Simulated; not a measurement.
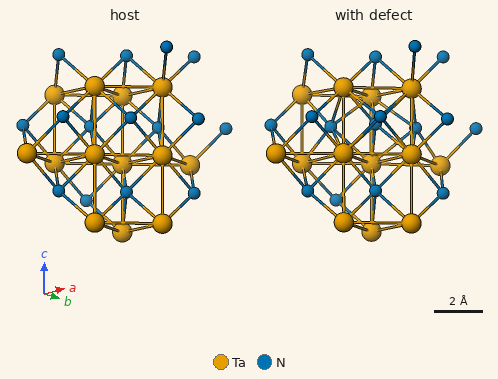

Left: perfect TaN. Right: the same region with one point defect, after relaxing the atoms in a supercell of 32 sites. A ball-and-stick model of the atoms within 4.6 Å of one point, in a slice 4.2 Å thick across the line of sight, seen from a free direction.

Computed with DFT PBEsol, scalar-relativistic, plane waves, PAW. Settings: plane-wave cutoff 420 eV; k-point mesh 5 × 5 × 5; occupations gaussian; smearing width 0.1 eV; no spin polarisation. The cell is small and the k-mesh coarse, so the numbers are rough. The axes drawn are those of the host's conventional cell.

Q: What kind of defect was made?

A: An extra nitrogen atom is put between the host's atoms (an interstitial).

The charge state of the cell is 0.

Q: What does the relaxation do around it?

A: The N atom starts at a place that has, in the undisturbed host, about 3 N at 1.82 Å, 3 Ta at 1.82 Å around it and ends with 3 N at 2.01 to 2.05 Å, 6 Ta at 2.18 to 2.21 Å. Of the host's atoms, a nitrogen atom moves furthest from its site, by 0.38 Å. The N atom itself moves about 0.72 Å from where it was put, the exact value depending on how a shift of the host is counted.

Wall times, where recorded: PBEsol single point (32 atoms), 26 s on 4 threads of Intel Xeon Platinum 8375C (Ice Lake); PBEsol relaxation (33 atoms), 19 min on 4 threads of Intel Xeon Platinum 8559C (Emerald Rapids). This isn't a like-for-like benchmark. The machines were shared with other jobs. The program was a development build.
